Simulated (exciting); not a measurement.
# Energy of Cd along an even scaling of the cell

System: Cd (P6₃/mmc, 2 atoms in the cell).
Method: Kohn-Sham DFT of a periodic cell, PBEsol, all-electron LAPW+lo, shipped species files, no spin polarisation (exciting sodium).

The 7 runs differ only in the geometry, by an even scaling of the cell at fixed fractional positions. The structure derives from an entry of the Crystallography Open Database.

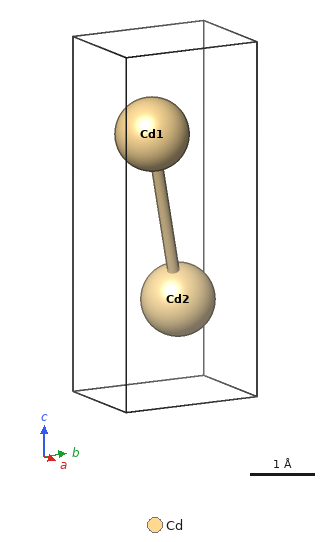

Figure 1. The structure of run 4 (ball-and-stick view of the cell of the calculation, seen slightly off an axis; atoms are numbered from 1 in the order of the input).

**Input of run 4**
```
<input>
  <title>Cd</title>
  <structure speciespath="./" tshift="false">
    <crystal scale="1">
      <basevect>5.629248460864 0.000000000000 0.000000000000</basevect>
      <basevect>-2.814624230432 4.875072171377 0.000000000000</basevect>
      <basevect>0.000000000000 0.000000000000 10.615819964004</basevect>
    </crystal>
    <species speciesfile="Cd.xml" rmt="2.3">
      <atom coord="0.666666666700 0.333333333300 0.750000000000"/>
      <atom coord="0.333333333300 0.666666666700 0.250000000000"/>
    </species>
  </structure>
  <groundstate do="fromscratch" ngridk="10 10 5" rgkmax="9" gmaxvr="14" lmaxapw="10" lmaxmat="10" lmaxvr="8" xctype="GGA_PBE_SOL" stype="Fermi Dirac" swidth="0.00183747" nempty="10" ValenceRelativity="iora*" epsengy="1e-05" epspot="1e-05" maxscl="60" tforce="true" outputlevel="normal"/>
</input>
```

Command:
```bash
OMP_NUM_THREADS=1 exciting_smp
```

Run 5 has the same physical settings and fractional positions; its lattice vectors (Å) are:
```
   2.998598    0.000000    0.000000
  -1.499299    2.596862    0.000000
   0.000000    0.000000    5.654854
```

**Results, with one run withheld**

```csv
run,volume per atom (Å³),"free energy per atom, from the lowest run given (meV)"
1,20.290,4.88
2,20.722,0.58
3,21.154,0.00
4,21.585,2.76
5,22.017,?
6,22.449,16.72
7,22.880,26.71
```

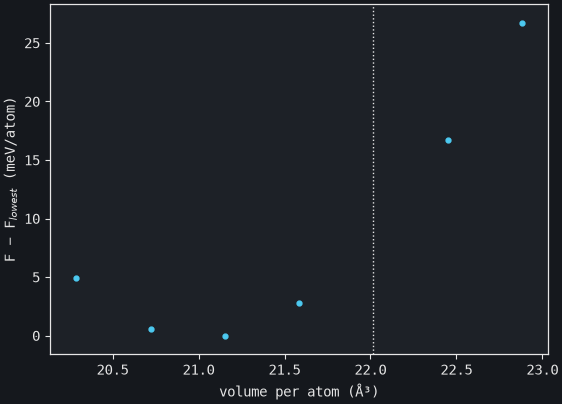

Figure 2. Free energy per atom of the runs given; the dotted line marks run 5.

What should run 5 give?

A cubic polynomial in V^(−2/3) (the Birch–Murnaghan form), fitted to the 6 runs given, misses them by at most 0.09 meV per atom. With x = V^(−2/3) − 0.12941 Å⁻², it reads F = 1.8801 − 2098 x + 5.1106e+05 x² + 5.559e+06 x³ (meV per atom). At run 5 it gives 8.53 meV per atom, and the run itself gives 8.21. The fit has its minimum at 20.995 Å³ per atom, where V d²F/dV² gives 63.7 GPa. Cell shape and fractional positions are held, so this is the stiffness under even scaling; the relaxed bulk modulus wasn't computed.

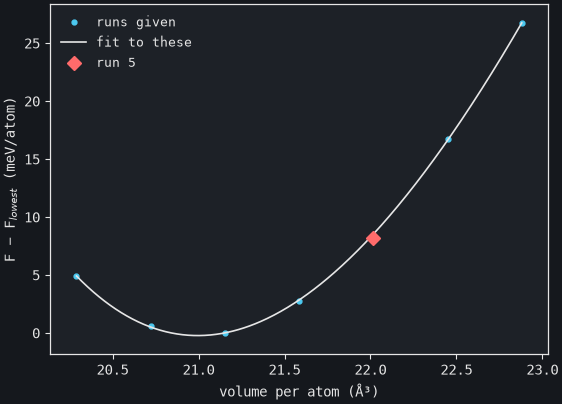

Figure 3. The fit and the withheld run.

**Some lines of the output (run 5)**
```
[...]
 DOS at Fermi energy (states/Ha/cell)       :         6.63447695
 Absolute change in total energy   (target) :  0.244013E-04  ( 0.100000E-04)
 Total energy                               :    -11186.86909006
 Fermi energy                               :         0.24874104
 DOS at Fermi energy (states/Ha/cell)       :         6.63448150
 Absolute change in total energy   (target) :  0.521633E-04  ( 0.100000E-04)
 Total energy                               :    -11186.86908216
 DOS at Fermi energy (states/Ha/cell)       :         6.63448193
 Absolute change in total energy   (target) :  0.790794E-05  ( 0.100000E-04)
 Total energy                               :    -11186.86908180
 DOS at Fermi energy (states/Ha/cell)       :         6.63448198
 Absolute change in total energy   (target) :  0.358335E-06  ( 0.100000E-04)
 Total energy                               :    -11186.86908183
 DOS at Fermi energy (states/Ha/cell)       :         6.63448197
```

Run times: 6 timed runs behind this (PBEsol equation of state; inputs of 2 atoms) took 66 s to 1.7 min of wall time each (median 98 s), on one thread of Arm Neoverse V2. The hosts were shared with other jobs.
